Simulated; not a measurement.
Consider AlCu.

```
Al Cu
1.0
     2.99751    0.00000    0.00000
     0.00000    2.99751    0.00000
     0.00000    0.00000    2.99751
Al Cu
1 1
Direct
  0.00000 0.00000 0.00000
  0.50000 0.50000 0.50000
```

Space group Pm-3m; a cell that goes back to a database of computed crystals (as listed there, or changed since), not necessarily the ambient phase; computed pressure about −5 GPa in this cell; computed without spin polarisation.

The calculation used DFT r2SCAN, scalar-relativistic, plane waves, PAW.

**What can the converged valence pseudo-density and electron localisation function tell about the bonding?**

Al–Cu (2.60 Å): ρ is about 0.25 e/Å³ halfway; the ELF is about 0.45 at the midpoint.

**Metal or insulator at this level of theory?**

It is gapless in this calculation (a metal or semimetal).

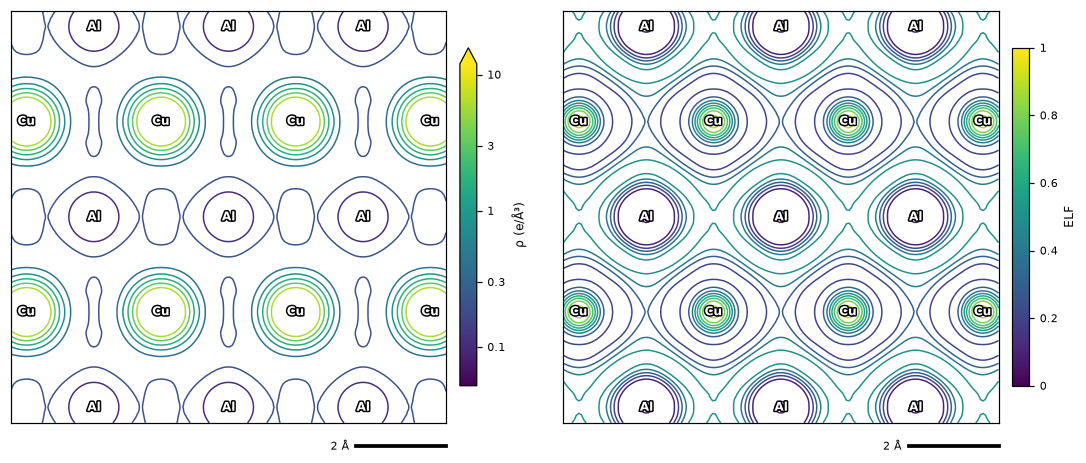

Computed valence pseudo-density and electron localisation function on the (101̄) plane of the conventional cell, in this order. 

Core electrons are frozen (PAW), and the valence fields are smoothed inside the atomic spheres.

Cost: a run of the r2SCAN single point behind this (2 atoms in its input) took 22 s (wall time) on one thread of AMD EPYC (Zen 3), with a peak memory of 0.44 GiB. The command was `dft run input.yaml --threads 1 --pin off --max-ram 2560MiB --backend cpu --events-out ev --progress --plain --runs-dir out`. The host was shared, and the program was a development build.
